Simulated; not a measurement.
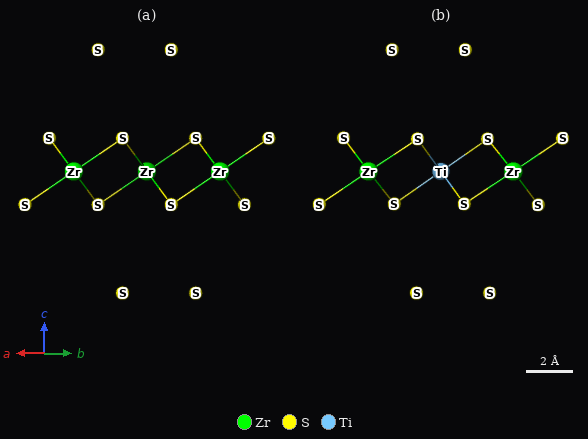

Left: perfect ZrS2. Right: the same region with one point defect, after relaxing the atoms in a supercell of 72 sites. Style: ball-and-stick. Shown: the atoms within 6.0 Å of one point, in a slice 5.0 Å thick across the line of sight, along [110].

The calculation used an electronic-structure code, DFT PBE, scalar-relativistic, plane waves, PAW. Set-up: plane-wave cutoff 420 eV; k-point mesh 1 × 1 × 1; occupations gaussian; smearing width 0.01 eV; collinear spin. The cell is small and the k-mesh coarse, so the numbers are rough. A uniform background neutralises the charged cell. The axes drawn are those of the host's conventional cell.

> Which defect is it?

A zirconium atom is replaced by titanium.

The charge state of the cell is −1.

> What does the relaxation do around it?

In the host the Zr atom has 6 S at 2.57 Å; the Ti atom ends with 6 S at 2.48 Å. Of the host's atoms, a sulfur atom moves furthest from its site, by 0.10 Å. The cell's net moment is 1.00 μB.

Wall-clock times with 72 atoms in the input, where recorded: PBE single point, 11 s; PBE relaxation, 2.9 min. They ran on 4 threads of Arm Neoverse V2. The times give a sense of scale, and aren't a controlled comparison. The machines were shared, so the times are rough. The program was a development build.
